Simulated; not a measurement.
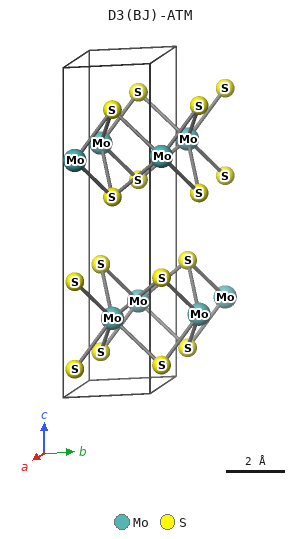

Crystalline MoS₂ (set up in P6_3/mmc), relaxed (cell and atoms) with several dispersion corrections. The picture shows the result with D3(BJ)-ATM. The picture is a ball-and-stick view of the cell of the calculation, repeated 2 × 2 × 1 with one cell outlined, seen slightly off an axis.

Computed with an electronic-structure code: PBEsol, built-in PAW. Settings: plane-wave cutoff 420 eV; k-point mesh 10 × 10 × 3; occupations fermi-dirac; smearing width 0.05 eV; no spin polarisation; cell and atoms relaxed; force threshold 0.01 eV/Å.

```
dispersion correction  volume (Å³/atom)  a (Å)   c (Å)
                   D4                 ?      ?       ?
           D3(BJ)-ATM            16.514  3.115  11.793
               D3(BJ)            16.334  3.109  11.708
                 none            17.915  3.141  12.577
```

Question: Fill in the missing row.

Answer: With D4 the volume falls between D3(BJ)-ATM (16.514) and none (17.915). The calculation gives 16.784 Å³/atom (a = 3.123 Å, c = 11.926 Å). In order of volume: D3(BJ) < D3(BJ)-ATM < D4 < none; the spread is 9.7 %.

Whether another phase lies lower wasn't checked.

Limits of the set-up: without a dispersion correction the spacing of layers or molecules that only dispersion holds together is unreliable.

Run times: 4 timed runs behind this (inputs of 6 atoms) took 16 to 20 s of wall time each, on 2 threads of Arm Neoverse V2. Among them: PBEsol cell relaxation, 16 s; PBEsol+D3(BJ) cell relaxation, 19 s; PBEsol+D4 cell relaxation, 20 s. Each time covers all that its run computed. The hosts were shared, so the times are rough. The program was a development build.
